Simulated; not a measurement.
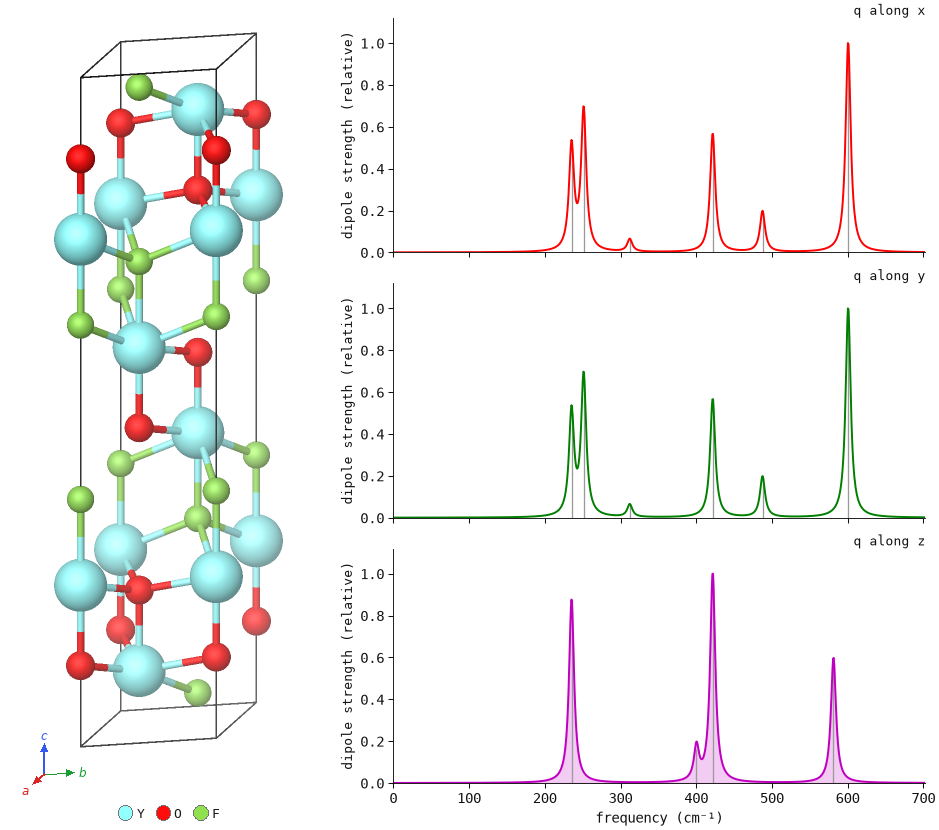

The picture above shows the polar optical modes, transverse and longitudinal, for each direction of approach to the zone centre for YOF, space group R-3m (No. 166). Lines are broadened by Lorentzians of 8 cm⁻¹ full width; each panel is scaled to its strongest line. The conventional cell is drawn beside the plot.

The given structure:
```
CELL_PARAMETERS angstrom
1.87942 1.08508 6.23949
-1.87942 1.08508 6.23949
0.00000 -2.17017 6.23949
ATOMIC_POSITIONS crystal
Y 0.24146 0.24146 0.24146
Y 0.75854 0.75854 0.75854
O 0.12137 0.12137 0.12137
O 0.87863 0.87863 0.87863
F 0.36972 0.36972 0.36972
F 0.63028 0.63028 0.63028
```

Computed with an electronic-structure code: optical phonons of an insulator on the approach to the zone centre along x, y and z with the field of polar modes, imaginary frequencies are negative; plane waves with PAW datasets. Level: PBEsol, no spin polarisation.

- wave cutoff: 420 eV
- k mesh: 6×6×6
- occupations: fixed
- pressure: 2 GPa

Where do the polar lines stronger than 2 % of the strongest lie for each direction?

Along x the polar lines lie at 235.3, 251.3, 312.2, 421.7, 487.5, 600.6 cm⁻¹; along y the polar lines lie at 235.3, 251.3, 312.2, 421.7, 487.5, 600.6 cm⁻¹; along z the polar lines lie at 235.3, 400.3, 421.7, 581.2 cm⁻¹.

Time and hardware: the PBEsol phonon run behind this took 6.9 min on 2 threads of AMD EPYC (Zen 3), with a peak memory of 1 GiB. The command was `dft run input.yaml --threads 2 --pin off --max-ram 7168MiB --backend cpu --events-out ev --progress --plain --runs-dir out`. The host was shared with other jobs. The program was a development build.
